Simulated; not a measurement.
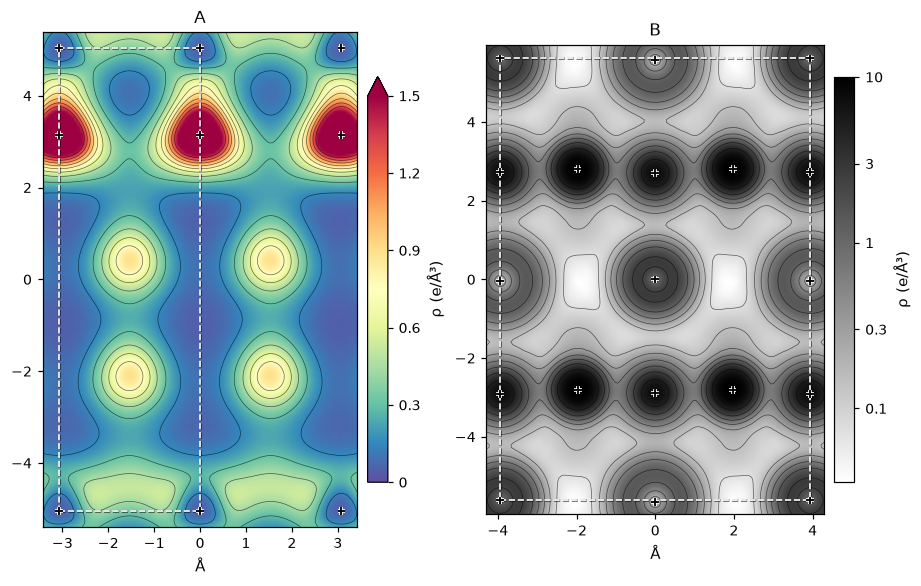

The valence charge density (pseudo) of 2 systems, each on a plane through atoms (crosses mark nuclei in the plane).

Theory: DFT PBEsol, scalar-relativistic, plane waves, PAW.

System 1: Ba₃SrTi₄O₁₂, the (011) plane of the conventional cell. Space group I4mm; a generated structure, not necessarily the stable one; computed without spin polarisation.

```xyz
40
Lattice="7.8794 0.0000 0.0000 0.0000 7.8794 0.0000 0.0000 0.0000 8.0095" Properties=species:S:1:pos:R:3 pbc="T T T"
Sr    0.0000    0.0000    7.9558
Sr    3.9397    3.9397    3.9510
Ba    0.0000    0.0000    4.0086
Ba    3.9397    3.9397    0.0038
Ba    0.0000    3.9397    0.0005
Ba    3.9397    0.0000    4.0052
Ba    3.9397    0.0000    0.0005
Ba    0.0000    3.9397    4.0052
Ti    1.9653    1.9653    1.9476
Ti    5.9050    5.9050    5.9524
Ti    1.9743    1.9743    5.9524
Ti    5.9140    5.9140    1.9476
Ti    1.9653    5.9140    1.9476
Ti    5.9050    1.9743    5.9524
Ti    5.9140    1.9653    1.9476
Ti    1.9743    5.9050    5.9524
O     1.9480    1.9480    0.0964
O     5.8877    5.8877    4.1011
O     1.9917    1.9917    4.1011
O     5.9313    5.9313    0.0964
O     1.9480    5.9313    0.0964
O     5.8877    1.9917    4.1011
O     5.9313    1.9480    0.0964
O     1.9917    5.8877    4.1011
O     1.9635    0.0000    2.0675
O     5.9031    3.9397    6.0723
O     1.9517    0.0000    6.0848
O     5.8914    3.9397    2.0801
O     1.9880    3.9397    2.0801
O     5.9276    0.0000    6.0848
O     5.9159    0.0000    2.0675
O     1.9762    3.9397    6.0723
O     0.0000    1.9635    2.0675
O     3.9397    5.9031    6.0723
O     0.0000    1.9517    6.0848
O     3.9397    5.8914    2.0801
O     0.0000    5.9159    2.0675
O     3.9397    1.9762    6.0723
O     3.9397    1.9880    2.0801
O     0.0000    5.9276    6.0848
```

System 2: SiC, the (100) plane of the conventional cell. Space group P6₃mc; a structure from a database of computed crystals, not necessarily the ambient phase.

```yaml
crystal:
  lattice:
    - [3.07804, 0.00000, 0.00000]
    - [-1.53902, 2.66566, 0.00000]
    - [0.00000, 0.00000, 10.07570]
  atoms:
    - { symbol: Si, position: [0.66667, 0.33333, 0.93783] }
    - { symbol: Si, position: [0.33333, 0.66667, 0.43783] }
    - { symbol: Si, position: [0.00000, 0.00000, 0.68790] }
    - { symbol: Si, position: [0.00000, 0.00000, 0.18790] }
    - { symbol: C, position: [0.66667, 0.33333, 0.74982] }
    - { symbol: C, position: [0.33333, 0.66667, 0.24982] }
    - { symbol: C, position: [0.00000, 0.00000, 0.50045] }
    - { symbol: C, position: [0.00000, 0.00000, 0.00045] }
```

Match each panel to its system.

Panel A is system 2, SiC: the plane holds Si and C. Si–C (1.89 Å): ρ at the midpoint is about 0.87 e/Å³. Panel B is system 1, Ba₃SrTi₄O₁₂: the plane holds Sr, Ba, Ti and O. Sr–O (2.70 Å): the density is about 0.17 e/Å³ at the midpoint.

Of two timed runs behind this (PBEsol cell relaxation; inputs of 8 to 20 atoms), the shorter took 11 s of wall time and the longer 2.4 min, on 4 threads of Intel Xeon 6975P-C (Granite Rapids) or Intel Xeon at 2.6 GHz (Ice Lake). Launch command: `dft run input.yaml --threads 4 --pin off --max-ram 10240MiB --backend cpu --events-out ev --progress --plain --runs-dir out`. The hosts were shared, and the program was a development build.
